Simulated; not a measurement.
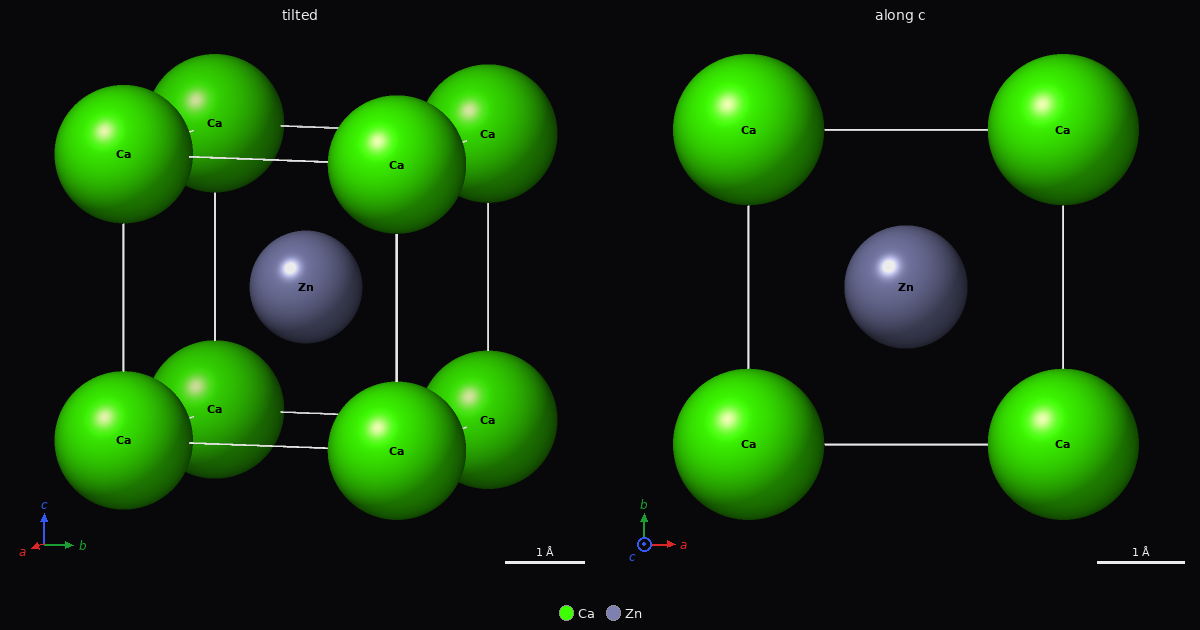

The figure gives a spheres-only picture of the atoms, viewed slightly off an axis and along the c axis. The parallelepiped is the conventional unit cell. Cell: a = 3.65 Å, b = 3.65 Å, c = 3.65 Å, α = 90.00°, β = 90.00°, γ = 90.00°.

It goes back to a structure listed in the Materials Project. Earlier steps of the study may have refined or changed the cell and positions. It was run through an electronic-structure code as a DFT input.

### Caption:

The material is CaZn. It belongs to space group Pm-3m (No. 221) and has a primitive cubic lattice. Its structure type: caesium chloride (CsCl, B2) type. The cell holds 2 atoms (1 Ca, 1 Zn), Z = 1. The coordination shell of Ca holds eight Zn in a cubic arrangement at about 3.2 Å. Each Zn has eight Ca in a cubic arrangement at about 3.2 Å.

Setup: DFT r2SCAN, scalar-relativistic, plane waves, PAW; a 500 eV plane-wave basis, Brillouin-zone sampling on a 12×12×12 mesh, Gaussian smearing of 0.1 eV, no spin polarisation.

### What does the calculation say: metal or gapped?

No gap: in this calculation bands cross the Fermi level.

### State the Bader charges by element.

Ca +1.29 e; Zn -1.29 e.

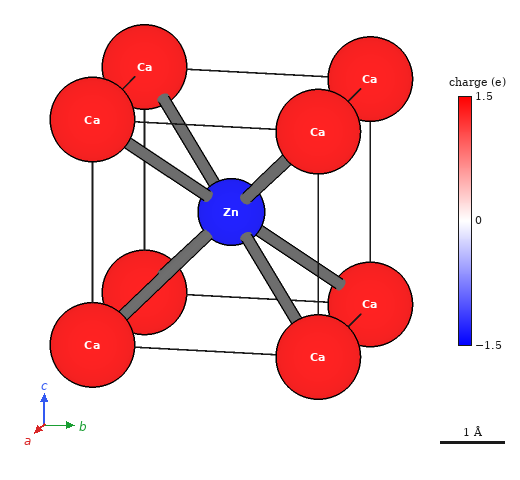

The atoms coloured by those charges. The run's cell of 2 atoms is drawn.

### Are forces and stress small enough to call this relaxed?

Yes. All forces vanish to within 0.01 eV/Å. The pressure is 0.0 GPa, close to zero.

Cost: the r2SCAN single point behind this (2 atoms in its input) took 29 s (wall time) on one thread (processor not recorded). The program was a development build.
